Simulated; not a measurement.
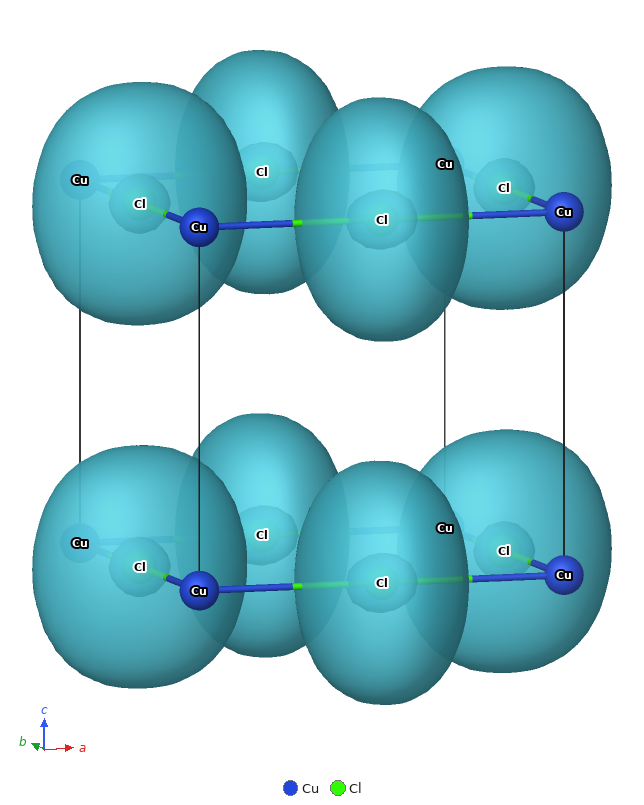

Figure 1: CuCl2. Isosurface of the ELF at 0.65 (cyan), seen slightly off an axis. Only the valence region is drawn (cores and ρ < 0.01 e/Å³ removed). Sticks mark near contacts.

Space group P4/mmm; a structure from a database of computed crystals, not necessarily the ambient phase.

All numbers below come from Kohn-Sham DFT of a periodic cell, PBEsol, built-in PAW.

```xyz
3
Lattice="4.4596 0.0000 0.0000 0.0000 4.4596 0.0000 0.0000 0.0000 4.2594" Properties=species:S:1:pos:R:3 pbc="T T T"
Cu    0.0000    0.0000    0.0000
Cl    0.0000    2.2298    0.0000
Cl    2.2298    0.0000    0.0000
```

### Identify the bonds, lone pairs and shells in this picture.

The surface consists of two regions wrapped around Cl (the valence shell of each), counted in one cell of 3 atoms. Any copies at cell faces, edges or corners count once.

Values along the shortest contacts:
Cu–Cl (2.23 Å): the ELF peaks at about 0.80 in the valence shell of Cl, 0.8 Å from its nucleus, and is about 0.40 at the midpoint.

Cost: a run of the PBEsol single point behind this (3 atoms in its input) took 3.3 s of wall time on one thread of Intel Xeon at 2.3 GHz, with a peak memory of 0.4 GiB. The host was shared with other jobs. The program was a development build.
